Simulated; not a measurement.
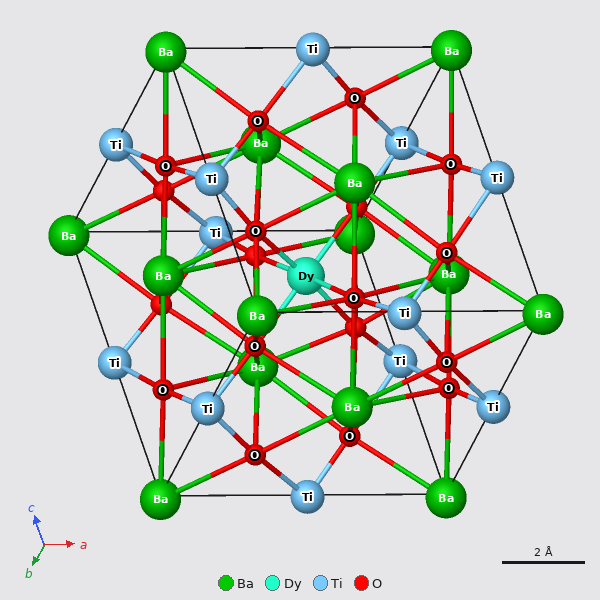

This ball-and-stick model is shown from a general direction. The frame is the supercell; atoms at its boundary are shown with their periodic copies. The host is BaTiO3, in a cell of 20 sites, and the cell is neutral.

### Describe the defect.

Dysprosium on a titanium site (a substitutional impurity). It is bonded to six O in an octahedral arrangement at about 2.1 to 2.2 Å.

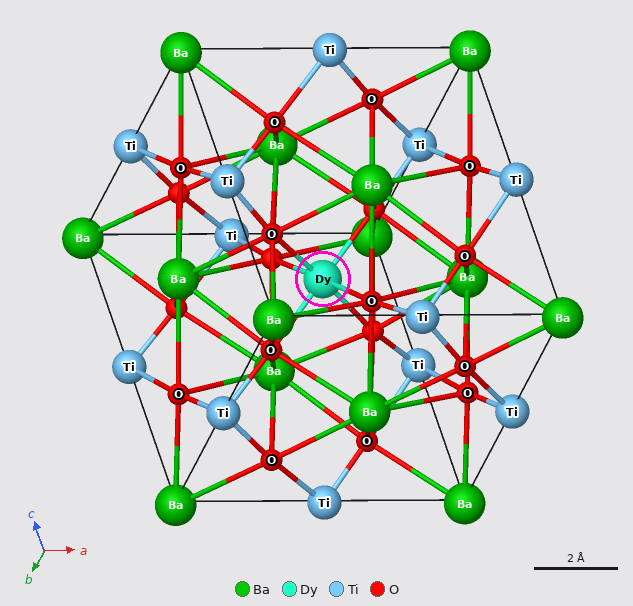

The same cell with a ring at the defect's site.

The atoms were relaxed in the host's cell with the program, DFT PBE, scalar-relativistic, plane waves, PAW.

Time and hardware: the PBE relaxation behind this (20 atoms in its input) needed 42 s of wall time on 8 threads of Arm Neoverse V2, with a peak memory of 1.4 GiB. The machine was shared, and the program was a development build.
